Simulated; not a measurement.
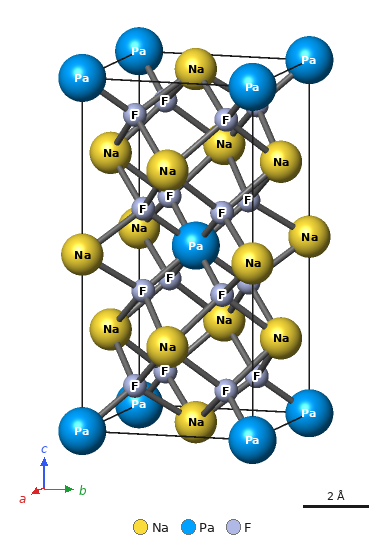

The figure gives a ball-and-stick picture of the atoms, viewed slightly off an axis. The conventional unit cell is drawn as a box.

Na3PaF8, space group I4/mmm (No. 139), a = 5.539 Å, b = 5.539 Å, c = 11.034 Å, α = 90.00°, β = 90.00°, γ = 90.00°. Its origin is a structure as deposited in the Crystallography Open Database. Earlier steps of the study may have refined or changed the cell and positions. It went into a calculation with the program.

This one geometry was computed with an electronic-structure code (DFT, plane waves, PAW) at five levels of theory: PBEsol, LDA, PBE with spin-orbit coupling, PBE and r2SCAN.

Which level gives the highest pressure at this volume, and what does that say about its equilibrium volume?

Highest: PBE with spin-orbit coupling (-0.2 GPa) and PBE (0.0 GPa), which points to the largest equilibrium volume. Lowest, with the smallest volume: LDA (-6.8 GPa). Levels within 0.5 GPa of each other can't be told apart.

How does the band gap change with the level of theory?

PBE with spin-orbit coupling: a gap of 4.09 eV on the k-mesh; LDA: a gap of 4.22 eV on the k-mesh; PBEsol: a gap of 4.25 eV on the k-mesh; PBE: a gap of 4.25 eV, indirect; r2SCAN: a gap of 4.80 eV on the k-mesh.

Collect the results in a table.

| level | cutoff (eV) | k-mesh of the run's cell | gap (eV) | pressure (GPa) |
| --- | --- | --- | --- | --- |
| PBEsol | 420 | 6×6×6 | 4.25 | -3.0 |
| LDA | 420 | 6×6×6 | 4.22 | -6.8 |
| PBE with spin-orbit coupling | 420 | 6×6×6 | 4.09 | -0.2 |
| PBE | 420 | 6×6×6 | 4.25 | 0.0 |
| r2SCAN | 500 | 6×6×6 | 4.80 | -3.1 |

Gaps are taken on the k-mesh or band path of each run.

Wall times with 12 atoms in the input: LDA single point, 4.6 s; PBEsol single point, 4.9 s; PBE single point, 18 s; r2SCAN single point, 19 s; PBE single point with spin-orbit coupling, 32 s. They ran on 8 threads (processor not recorded). Each time covers all that its run computed. The program was a development build.
